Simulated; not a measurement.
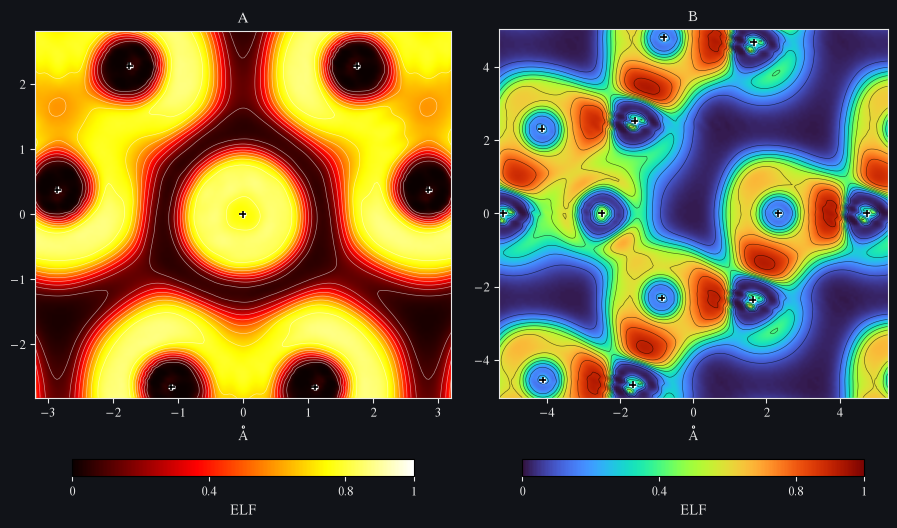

The electron localisation function of 2 systems, each on a plane through atoms (crosses mark nuclei in the plane).

Method: DFT PBE, scalar-relativistic, plane waves, PAW.

System 1: Al17As16 (cell charge +2, with a compensating background) (cell with a defect), the (101̄) plane of the calculation cell. Spin-polarised.

```
CELL_PARAMETERS angstrom
-5.72791 5.72791 -5.72791
-5.72791 -5.72791 5.72791
5.72791 5.72791 5.72791
ATOMIC_POSITIONS crystal
Al 0.74826 0.74826 0.49851
Al 0.50025 0.00000 0.50174
Al 0.49975 0.75149 0.74975
Al 0.27109 0.27109 0.52109
Al 0.25174 0.00000 0.75025
Al 0.24851 0.74826 0.99826
Al 0.00000 0.50025 0.50174
Al 0.00000 0.25174 0.75025
Al 0.00000 0.00000 0.97891
Al 0.00000 0.72891 0.25000
Al 0.75149 0.49975 0.74975
Al 0.74826 0.24851 0.99826
Al 0.72891 0.00000 0.25000
Al 0.49975 0.49975 0.00149
Al 0.50025 0.25174 0.25000
Al 0.25174 0.50025 0.25000
As 0.00000 0.00000 0.73632
As 0.75000 0.25000 0.75000
As 0.75302 0.00000 0.00302
As 0.51368 0.51368 0.76368
As 0.50000 0.25000 0.00000
As 0.48632 0.00000 0.25000
As 0.25000 0.75000 0.75000
As 0.25000 0.50000 0.00000
As 0.24698 0.24698 0.25000
As 0.24698 0.00000 0.49698
As 0.00000 0.75302 0.00302
As 0.00000 0.48632 0.25000
As 0.00000 0.24698 0.49698
As 0.75302 0.75302 0.25000
As 0.75000 0.50000 0.50000
As 0.50000 0.75000 0.50000
Al 0.00000 0.00000 0.25000
```

System 2: CaP3, the (001) plane of the conventional cell. Space group P6₃/mmc; started from the Ni3Sn (D0_19)_194 prototype, which need not be the ambient phase.

```cif
data_structure
_symmetry_space_group_name_H-M 'P 1'
_symmetry_Int_Tables_number 1
_cell_length_a 5.7010
_cell_length_b 5.7010
_cell_length_c 6.3279
_cell_angle_alpha 90.000
_cell_angle_beta 90.000
_cell_angle_gamma 120.000
_cell_volume 178.11
loop_
_atom_site_label
_atom_site_type_symbol
_atom_site_fract_x
_atom_site_fract_y
_atom_site_fract_z
_atom_site_occupancy
Ca1 Ca 0.33333 0.66667 0.25000 1
Ca2 Ca 0.66667 0.33333 0.75000 1
P1 P 0.87126 0.74252 0.25000 1
P2 P 0.12874 0.87126 0.75000 1
P3 P 0.25748 0.12874 0.25000 1
P4 P 0.12874 0.25748 0.75000 1
P5 P 0.87126 0.12874 0.25000 1
P6 P 0.74252 0.87126 0.75000 1
```

### Which map belongs to which system?

Panel A is system 2, CaP3: the plane holds Ca and P. P–P (2.20 Å): the ELF peaks at about 0.75 between the atoms. Panel B is system 1, Al17As16: the plane holds Al and As. Al–As (2.41 Å): the ELF peaks at about 0.95 between the atoms.

Wall-clock times: PBE relaxation (33 atoms), 95 s on 4 threads; PBE cell relaxation (8 atoms), 5.4 min on one thread. They ran on Arm Neoverse V1. Launch command of the longer: `dft run input.yaml --threads 1 --pin off --max-ram 2560MiB --backend cpu --events-out ev --progress --plain --runs-dir out`. The times give a sense of scale, and aren't a controlled comparison. The hosts were shared with other jobs. The program was a development build.
